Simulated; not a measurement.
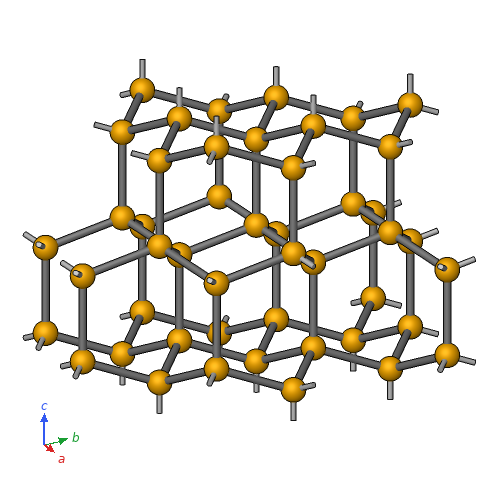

A cut-out of a periodic net derived from a crystal structure. Nodes are coloured by topological kind. Short stubs are edges that leave the cut-out.

> Classify the net: periodicity, connectivity, name.

A uninodal 4-connected, three-periodic net. It is the lon net, known from lonsdaleite, wurtzite and tridymite.

> Give point symbol and coordination sequence.

6^6, sequence 4, 12, 25, 44, 67, 96.

Origin of the net. CuCl (space group P6_3mc, No. 186): the input geometry of an electronic-structure calculation (not necessarily at equilibrium). Bonds are taken as Cl–Cu below 2.8 Å. Atoms with one bond or none are removed and atoms with two bonds are replaced by edges, until no such atom is left. Cu and Cl are 4-connected nodes.

The calculation behind this (4 atoms in its input) took 5.1 s of wall time on 2 threads (processor not recorded). The program was a development build.
